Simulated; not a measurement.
Geometry relaxation, with input and output: Si4N4O3 (part 3 of 3)

Continued. System: Si4N4O3 (slab, 22 atoms in the cell). Method: DFT PBE, scalar-relativistic, plane waves, PAW, no spin polarisation; cutoff 420 eV, 6×5×1 k-mesh, Gaussian smearing of 0.05 eV. The structure derives from an entry of the Crystallography Open Database. It belongs to a series of runs on one base structure; here: (1 0 0) slab, atoms relaxed.

Geometry of the input (Å; fractional positions):
```
4.8966  0.0000  0.0000
0.0000  5.5483  0.0000
0.0000  0.0000  23.9632
O  0.7747  0.7098  0.3130
O  0.2747  0.2902  0.3130
Si 0.7244  0.6504  0.3792
Si 0.2244  0.3496  0.3792
N  0.3802  0.6235  0.3950
N  0.8802  0.3765  0.3950
N  0.8802  0.8765  0.4180
N  0.3802  0.1235  0.4180
Si 0.2244  0.8496  0.4338
Si 0.7244  0.1504  0.4338
O  0.7747  0.2098  0.5000
O  0.2747  0.7902  0.5000
Si 0.7244  0.1504  0.5662
Si 0.2244  0.8496  0.5662
N  0.3802  0.1235  0.5820
N  0.8802  0.8765  0.5820
N  0.8802  0.3765  0.6050
N  0.3802  0.6235  0.6050
Si 0.2244  0.3496  0.6208
Si 0.7244  0.6504  0.6208
O  0.7747  0.7098  0.6870
O  0.2747  0.2902  0.6870
```

## Output, continued
```
  k-point 11: bands = ["-23.1828", "-23.1828", "-20.4843", "-20.4843", "-20.4819", "-20.4819", "-19.2914", "-19.2914", "-19.0658", "-19.0658", "-18.7069", "-18.7069", "-18.6916", "-18.6916", "-12.4738", "-12.4738", "-10.9867", "-10.9867", "-10.5192", "-10.5192", "-10.1012", "-10.1012", "-9.2985", "-9.2985", "-8.7458", "-8.7458", "-8.3214", "-8.3214", "-8.1032", "-8.1032", "-7.8220", "-7.8220", "-7.0326", "-7.0326", "-6.5334", "-6.5334", "-6.2930", "-6.2930", "-6.1883", "-6.1883", "-5.7359", "-5.7359", "-5.7186", "-5.7186", "-4.9943", "-4.9943", "-4.7137", "-4.7137", "-4.1498", "-4.1498", "-4.0664", "-4.0664", "-3.9373", "-3.9373", "-3.8730", "-3.8730", "2.7499", "2.7499", "2.8116", "2.8116", "3.1574", "3.1574", "3.5112", "3.5112", "3.7072", "3.7072", "4.2777", "4.2777", "4.3279", "4.3279", "4.7904", "4.7904", "5.3261", "5.3261", "6.0225", "6.0225"]
--- Relaxed structure (6 steps of the walk, 6 accepted, 0 SCFs on fresh bases) ---
  F+E_penalty+E_count = -11572.33619515 eV   max|allowed force component| = 1.143e-2 eV/Å
  atoms:
    - { symbol: O, position: [0.7857107635190179, 0.7119697991352262, 0.31244874918590476] }
    - { symbol: O, position: [0.2857107635190179, 0.2880302008647739, 0.31244874918590476] }
    - { symbol: Si, position: [0.7234075989842048, 0.6483546145427673, 0.37615489444429456] }
    - { symbol: Si, position: [0.2234075989842049, 0.3516453854572328, 0.37615489444429456] }
    - { symbol: N, position: [0.3814142475909395, 0.6217148944082034, 0.39707336692087847] }
    - { symbol: N, position: [0.8814142475909394, 0.3782851055917967, 0.39707336692087847] }
    - { symbol: N, position: [0.8771483449773789, 0.8755426131170935, 0.4173432303642111] }
    - { symbol: N, position: [0.37714834497737904, 0.12445738688290661, 0.4173432303642111] }
    - { symbol: Si, position: [0.22193354633407475, 0.8504035865257956, 0.43304862054831844] }
    - { symbol: Si, position: [0.7219335463340748, 0.14959641347420438, 0.43304862054831844] }
    - { symbol: O, position: [0.7632649678350066, 0.20029585539425568, 0.4999999024772554] }
    - { symbol: O, position: [0.26326496783500664, 0.7997041446057442, 0.4999999024772554] }
    - { symbol: Si, position: [0.7219628859988447, 0.1495979951773869, 0.5669515228184767] }
    - { symbol: Si, position: [0.22196288599884473, 0.8504020048226132, 0.5669515228184767] }
    - { symbol: N, position: [0.3771761127819626, 0.12445645736174181, 0.5826563803197612] }
    - { symbol: N, position: [0.8771761127819627, 0.8755435426382581, 0.5826563803197612] }
    - { symbol: N, position: [0.8814430957480021, 0.3782826146914, 0.6029278984012785] }
    - { symbol: N, position: [0.381443095748002, 0.6217173853086001, 0.6029278984012785] }
    - { symbol: Si, position: [0.22343764993078216, 0.35164438266038506, 0.623846162592866] }
    - { symbol: Si, position: [0.7234376499307822, 0.648355617339615, 0.623846162592866] }
    - { symbol: O, position: [0.7857776232997854, 0.7120133596431921, 0.6875492719267539] }
    - { symbol: O, position: [0.28577762329978557, 0.2879866403568079, 0.6875492719267539] }
```

## Trajectory as extended XYZ (Å, eV, eV/Å), 6 frames, from step=1 to step=6
```
22
Lattice="4.8966 0.0000 0.0000 0.0000 5.5483 0.0000 0.0000 0.0000 23.9632" Properties=species:S:1:pos:R:3:forces:R:3 step=1 energy=-11572.00659
O     3.7933    3.9383    7.5000   -0.1066  -0.1283   0.8116
O     1.3450    1.6100    7.5000   -0.1066   0.1283   0.8116
Si    3.5474    3.6087    9.0863    0.1502  -0.0086  -1.9618
Si    1.0990    1.9396    9.0863    0.1502   0.0086  -1.9618
N     1.8618    3.4596    9.4656   -0.2001   0.3235   0.9529
N     4.3101    2.0886    9.4656   -0.2001  -0.3235   0.9529
N     4.3101    4.8628   10.0160    0.0895   0.2027   0.5180
N     1.8618    0.6855   10.0160    0.0895  -0.2027   0.5180
Si    1.0990    4.7137   10.3954    0.0852  -0.0876  -0.4620
Si    3.5474    0.8346   10.3954    0.0852   0.0876  -0.4620
O     3.7933    1.1641   11.9816   -0.0364  -0.0013   0.0000
O     1.3450    4.3841   11.9816   -0.0364   0.0013   0.0000
Si    3.5474    0.8346   13.5679    0.0851   0.0875   0.4619
Si    1.0990    4.7137   13.5679    0.0851  -0.0875   0.4619
N     1.8618    0.6855   13.9472    0.0895  -0.2028  -0.5180
N     4.3101    4.8628   13.9472    0.0895   0.2028  -0.5180
N     4.3101    2.0886   14.4977   -0.2002  -0.3233  -0.9529
N     1.8618    3.4596   14.4977   -0.2002   0.3233  -0.9529
Si    1.0990    1.9396   14.8770    0.1503   0.0087   1.9613
Si    3.5474    3.6087   14.8770    0.1503  -0.0087   1.9613
O     3.7933    3.9383   16.4632   -0.1064  -0.1284  -0.8111
O     1.3450    1.6100   16.4632   -0.1064   0.1284  -0.8111
22
Lattice="4.8966 0.0000 0.0000 0.0000 5.5483 0.0000 0.0000 0.0000 23.9632" Properties=species:S:1:pos:R:3:forces:R:3 step=2 energy=-11572.18030
O     3.7910    3.9300    7.4860   -0.0773  -0.1080   0.6632
O     1.3427    1.6182    7.4860   -0.0773   0.1080   0.6632
Si    3.5500    3.6050    9.0626    0.0946   0.0073  -1.3925
Si    1.1017    1.9433    9.0626    0.0946  -0.0073  -1.3925
N     1.8688    3.4557    9.4852   -0.1553   0.2305   0.6101
N     4.3171    2.0925    9.4852   -0.1553  -0.2305   0.6101
N     4.3070    4.8581   10.0147    0.0798   0.1683   0.3255
N     1.8587    0.6902   10.0147    0.0798  -0.1683   0.3255
Si    1.0975    4.7168   10.3917    0.0861  -0.0988  -0.2924
Si    3.5458    0.8314   10.3917    0.0861   0.0988  -0.2924
O     3.7878    1.1552   11.9816   -0.0559  -0.0524   0.0000
O     1.3395    4.3931   11.9816   -0.0559   0.0524   0.0000
Si    3.5458    0.8314   13.5715    0.0862   0.0988   0.2924
Si    1.0975    4.7168   13.5715    0.0862  -0.0988   0.2924
N     1.8587    0.6902   13.9485    0.0798  -0.1683  -0.3254
N     4.3070    4.8581   13.9485    0.0798   0.1683  -0.3254
N     4.3171    2.0925   14.4780   -0.1553  -0.2305  -0.6101
N     1.8688    3.4557   14.4780   -0.1553   0.2305  -0.6101
Si    1.1017    1.9433   14.9006    0.0945  -0.0072   1.3924
Si    3.5500    3.6050   14.9006    0.0945   0.0072   1.3924
O     3.7910    3.9300   16.4772   -0.0773  -0.1081  -0.6633
O     1.3427    1.6183   16.4772   -0.0773   0.1081  -0.6633
22
Lattice="4.8966 0.0000 0.0000 0.0000 5.5483 0.0000 0.0000 0.0000 23.9632" Properties=species:S:1:pos:R:3:forces:R:3 step=3 energy=-11572.30979
O     3.7901    3.9055    7.4897    0.1060   0.1361  -0.5336
O     1.3418    1.6427    7.4897    0.1060  -0.1361  -0.5336
Si    3.5504    3.5969    9.0222   -0.0813  -0.0992   0.4398
Si    1.1021    1.9514    9.0222   -0.0813   0.0992   0.4398
N     1.8759    3.4501    9.5211    0.0058  -0.0112   0.0559
N     4.3242    2.0982    9.5211    0.0058   0.0112   0.0559
N     4.3079    4.8569   10.0045   -0.0062  -0.0175   0.0216
N     1.8596    0.6914   10.0045   -0.0062   0.0175   0.0216
Si    1.0980    4.7211   10.3839    0.0077  -0.0286  -0.0396
Si    3.5464    0.8271   10.3839    0.0077   0.0286  -0.0396
O     3.7718    1.1283   11.9816   -0.0638  -0.0776   0.0000
O     1.3235    4.4200   11.9816   -0.0638   0.0776   0.0000
Si    3.5464    0.8271   13.5793    0.0075   0.0283   0.0395
Si    1.0980    4.7211   13.5793    0.0075  -0.0283   0.0395
N     1.8596    0.6914   13.9588   -0.0061   0.0175  -0.0218
N     4.3079    4.8569   13.9588   -0.0061  -0.0175  -0.0218
N     4.3242    2.0981   14.4421    0.0056   0.0116  -0.0559
N     1.8759    3.4501   14.4421    0.0056  -0.0116  -0.0559
Si    1.1020    1.9514   14.9410   -0.0813   0.0995  -0.4407
Si    3.5504    3.5969   14.9410   -0.0813  -0.0995  -0.4407
O     3.7901    3.9055   16.4734    0.1063   0.1365   0.5349
O     1.3418    1.6427   16.4734    0.1063  -0.1365   0.5349
22
Lattice="4.8966 0.0000 0.0000 0.0000 5.5483 0.0000 0.0000 0.0000 23.9632" Properties=species:S:1:pos:R:3:forces:R:3 step=4 energy=-11572.33217
O     3.8325    3.9146    7.4650   -0.0081   0.0149   0.0398
O     1.3842    1.6337    7.4650   -0.0081  -0.0149   0.0398
Si    3.5459    3.5972    9.0045    0.0048  -0.0425   0.0021
Si    1.0976    1.9510    9.0045    0.0048   0.0425   0.0021
N     1.8737    3.4472    9.5135   -0.0075   0.0292   0.0152
N     4.3221    2.1010    9.5135   -0.0075  -0.0292   0.0152
N     4.3005    4.8589    9.9865    0.0142   0.0089  -0.0074
N     1.8522    0.6894    9.9865    0.0142  -0.0089  -0.0074
Si    1.0909    4.7190   10.3712   -0.0142  -0.0069   0.0759
Si    3.5393    0.8293   10.3712   -0.0142   0.0069   0.0759
O     3.7290    1.1008   11.9816    0.0211  -0.0047   0.0000
O     1.2807    4.4475   11.9816    0.0211   0.0047   0.0000
Si    3.5393    0.8293   13.5920   -0.0136   0.0081  -0.0757
Si    1.0910    4.7189   13.5920   -0.0136  -0.0081  -0.0757
N     1.8522    0.6894   13.9768    0.0144  -0.0084   0.0076
N     4.3005    4.8589   13.9768    0.0144   0.0084   0.0076
N     4.3221    2.1010   14.4497   -0.0073  -0.0301  -0.0153
N     1.8737    3.4472   14.4497   -0.0073   0.0301  -0.0153
Si    1.0976    1.9510   14.9588    0.0045   0.0423   0.0001
Si    3.5460    3.5973   14.9588    0.0045  -0.0423   0.0001
O     3.8327    3.9147   16.4982   -0.0088   0.0152  -0.0425
O     1.3843    1.6336   16.4982   -0.0088  -0.0152  -0.0425
22
Lattice="4.8966 0.0000 0.0000 0.0000 5.5483 0.0000 0.0000 0.0000 23.9632" Properties=species:S:1:pos:R:3:forces:R:3 step=5 energy=-11572.33454
O     3.8298    3.9278    7.4722    0.0015   0.0064   0.0294
O     1.3815    1.6204    7.4722    0.0015  -0.0064   0.0294
Si    3.5463    3.5980    9.0091   -0.0004  -0.0407  -0.0022
Si    1.0980    1.9503    9.0091   -0.0004   0.0407  -0.0022
N     1.8733    3.4485    9.5151   -0.0056  -0.0112  -0.0014
N     4.3216    2.0998    9.5151   -0.0056   0.0112  -0.0014
N     4.3007    4.8583    9.9925    0.0078   0.0087  -0.0017
N     1.8524    0.6899    9.9925    0.0078  -0.0087  -0.0017
Si    1.0914    4.7186   10.3746   -0.0132   0.0068   0.0229
Si    3.5397    0.8296   10.3746   -0.0132  -0.0068   0.0229
O     3.7342    1.1056   11.9816    0.0197   0.0010   0.0003
O     1.2858    4.4426   11.9816    0.0197  -0.0010   0.0003
Si    3.5396    0.8297   13.5886   -0.0136  -0.0078  -0.0232
Si    1.0913    4.7186   13.5886   -0.0136   0.0078  -0.0232
N     1.8522    0.6899   13.9706    0.0080  -0.0089   0.0015
N     4.3006    4.8583   13.9706    0.0080   0.0089   0.0015
N     4.3214    2.0997   14.4482   -0.0060   0.0122   0.0017
N     1.8731    3.4485   14.4482   -0.0060  -0.0122   0.0017
Si    1.0978    1.9502   14.9542   -0.0002   0.0415  -0.0003
Si    3.5462    3.5980   14.9542   -0.0002  -0.0415  -0.0003
O     3.8298    3.9284   16.4909    0.0021   0.0067  -0.0270
O     1.3814    1.6199   16.4909    0.0021  -0.0067  -0.0270
22
Lattice="4.8966 0.0000 0.0000 0.0000 5.5483 0.0000 0.0000 0.0000 23.9632" Properties=species:S:1:pos:R:3:forces:R:3 step=6 energy=-11572.33619
O     3.8473    3.9502    7.4873   -0.0003   0.0054   0.0012
O     1.3990    1.5981    7.4873   -0.0003  -0.0054   0.0012
Si    3.5423    3.5972    9.0139   -0.0044  -0.0114   0.0011
Si    1.0939    1.9510    9.0139   -0.0044   0.0114   0.0011
N     1.8676    3.4494    9.5152    0.0040   0.0008  -0.0060
N     4.3160    2.0988    9.5152    0.0040  -0.0008  -0.0060
N     4.2951    4.8577   10.0009   -0.0028  -0.0056  -0.0073
N     1.8468    0.6905   10.0009   -0.0028   0.0056  -0.0073
Si    1.0867    4.7183   10.3772    0.0051  -0.0098   0.0084
Si    3.5350    0.8300   10.3772    0.0051   0.0098   0.0084
O     3.7374    1.1113   11.9816   -0.0027   0.0009  -0.0002
O     1.2891    4.4370   11.9816   -0.0027  -0.0009  -0.0002
Si    3.5352    0.8300   13.5860    0.0048   0.0099  -0.0082
Si    1.0869    4.7183   13.5860    0.0048  -0.0099  -0.0082
N     1.8469    0.6905   13.9623   -0.0029   0.0057   0.0074
N     4.2952    4.8577   13.9623   -0.0029  -0.0057   0.0074
N     4.3161    2.0988   14.4481    0.0040  -0.0004   0.0062
N     1.8678    3.4494   14.4481    0.0040   0.0004   0.0062
Si    1.0941    1.9510   14.9494   -0.0043   0.0113  -0.0007
Si    3.5424    3.5972   14.9494   -0.0043  -0.0113  -0.0007
O     3.8477    3.9504   16.4759   -0.0004   0.0052  -0.0020
O     1.3994    1.5978   16.4759   -0.0004  -0.0052  -0.0020
```

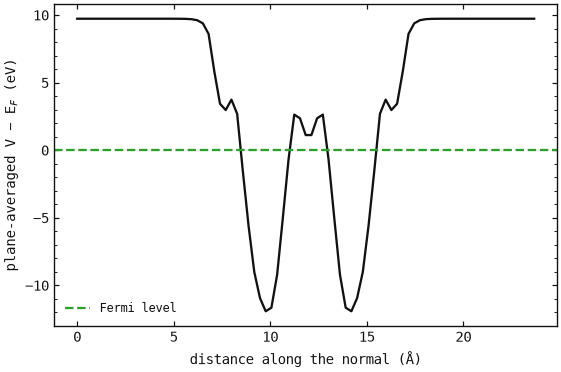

*Plane average of the electrostatic potential energy of an electron across the cell, from the Fermi level.*

The vacuum level lies 9.73 eV above the Fermi level.

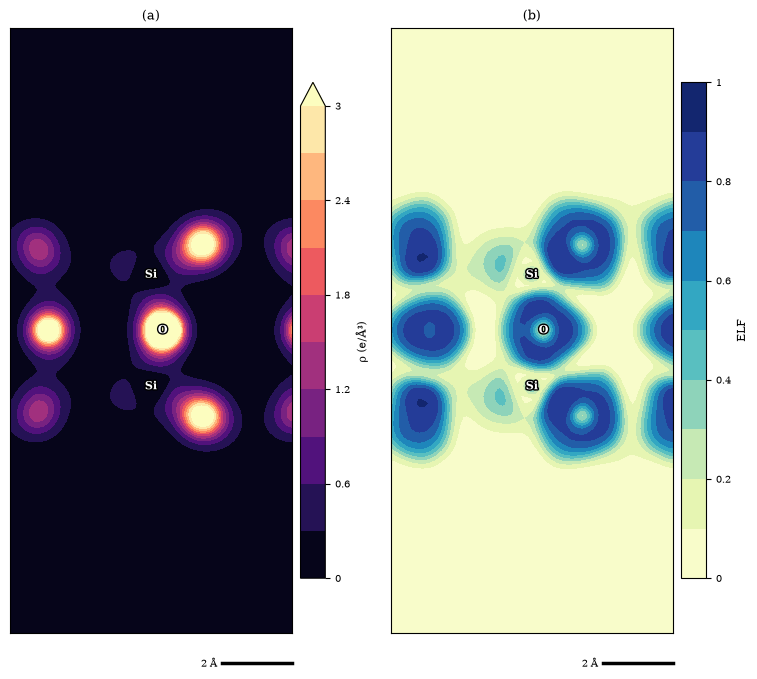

*(a) valence charge density (pseudo); (b) electron localisation function on the (110) plane of the calculation cell, a cut from vacuum to vacuum.*

Si–O (1.64 Å): the density is about 1.2 e/Å³ at the midpoint; the ELF peaks at about 0.85 between the atoms (a polar covalent bond). The density dies away to nearly zero in the vacuum. The plotted fields are those of the smooth pseudo-waves, so they aren't physical inside the PAW spheres.

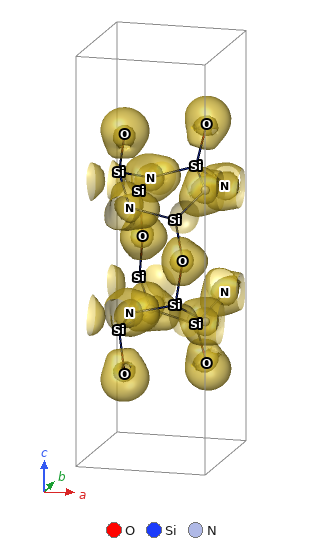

*Isosurface of the electron localisation function at 0.75 (yellow), seen slightly off an axis. Core shells and regions of very low density are left out. Sticks mark near contacts.*

Profiles from the grid: Si–O (1.60 Å): the ELF peaks at about 0.85 between the atoms, which marks a polar covalent bond. Si–N (1.72 Å): the ELF peaks at about 0.90 between the atoms (a shared but strongly polarised pair).

The PBE relaxation behind this (22 atoms in its input) needed 3.2 min of wall time on 2 threads of Intel Xeon Platinum 8488C (Sapphire Rapids), with a peak memory of 1.3 GiB. Command: `dft run input.yaml --threads 2 --pin off --max-ram 5120MiB --backend cpu --events-out ev --progress --plain --runs-dir out`. The host was shared with other jobs. The program was a development build.
